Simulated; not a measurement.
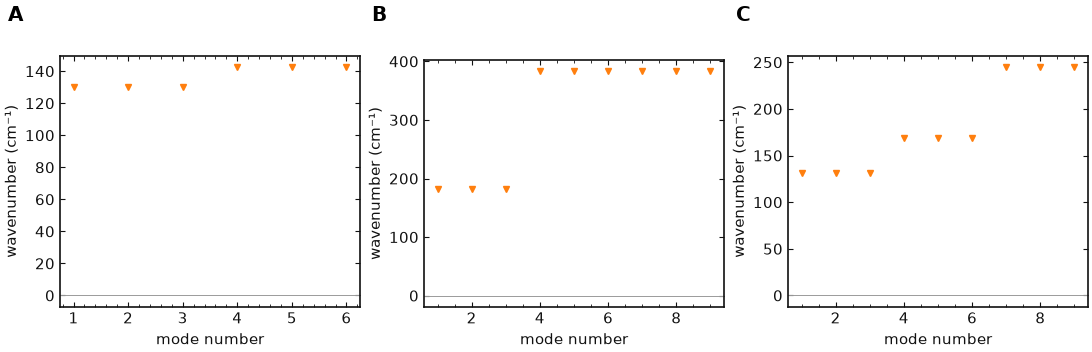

Each panel shows the zone-centre optical phonon frequencies (the three acoustic modes are left out) for one of these solids: Li₃Au, Fm-3m (No. 225), 14.7 Å³/atom; ScPt₃, Pm-3m (No. 221), 15.1 Å³/atom; Sn₂Pt, Fm-3m (No. 225), 22.4 Å³/atom.

Calculation: harmonic phonon frequencies at the zone centre with atoms at rest in the given cell, without the long-range term of polar modes, the three translations left out, imaginary frequencies are negative; plane waves with PAW datasets, Γ-centred k mesh. Level: PBEsol, no spin polarisation.

**Which panel belongs to which solid?**

A is Sn₂Pt (modes from 130.3 to 142.6 cm⁻¹); B is Li₃Au (modes from 182.5 to 383.3 cm⁻¹); C is ScPt₃ (modes from 131.4 to 244.9 cm⁻¹).

For Li₃Au, limits of the calculation: metal sensitive to the k mesh.

For ScPt₃, limits of the calculation: metal sensitive to the k mesh.

For Sn₂Pt, limits of the calculation: metal sensitive to the k mesh.

Timing: 3 timed runs behind this (PBEsol phonon) took 67 s to 4.2 min of wall time each, on one thread of Arm Neoverse V1. Launch command: `dft run input.yaml --threads 1 --pin off --max-ram 3072MiB --backend cpu --events-out ev --progress --plain --runs-dir out`. The hosts were shared with other jobs. The program was a development build.
